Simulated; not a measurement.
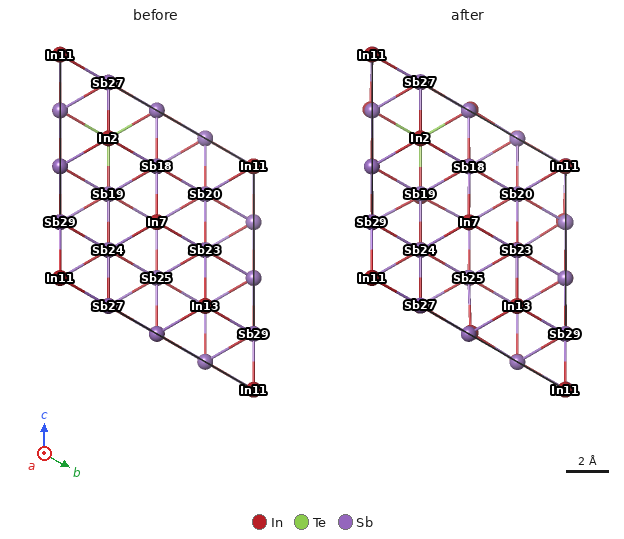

The structure of a defect cell of composition In$_{16}$Sb$_{15}$Te before (left) and after (right) a relaxation, at one scale.

Style: ball-and-stick. Shown: the cell of the calculation, along the a axis.

Case: Te on a Sb site (d), charge +0, atoms relaxed at the host's cell.

Theory: DFT PBE, scalar-relativistic, plane waves, PAW. Set-up: plane-wave cutoff 420 eV; k-point mesh 3 × 3 × 3; occupations gaussian; smearing width 0.1 eV; no spin polarisation; atoms relaxed in a fixed cell; force threshold 0.025 eV/Å; at most 45 steps.

**Summarise the run.**

After 3 geometry steps the energy has fallen by 0.122 eV per cell of the calculation. The largest force component goes from 0.34 to 0.0087 eV/Å. The largest moves, 0.11 Å, are those of In atoms. Largest moves by element: In 0.11 Å, Sb 0.02 Å. Te stays in place. The cell doesn't change. Among the contacts that change: In–Te 2.872 → 2.978 Å, In–Sb 2.872 → 2.864 Å. Bond angles that change, for instance: In–Sb–In 109.5° → 107.0°, Te–In–Sb 109.5° → 107.3°, Sb–In–Sb 109.5° → 111.6°.

Limits of the set-up: the cell has an odd number of electrons but was run without spin polarisation.

Timing: the PBE relaxation behind this (32 atoms in its input) needed 4.9 min of wall time on 4 threads of Arm Neoverse V1, with a peak memory of 5 GiB. The command was `dft run input.yaml --threads 4 --pin off --max-ram 10240MiB --backend cpu --events-out ev --progress --plain --runs-dir out`. The machine was shared with other jobs. The program was a development build.
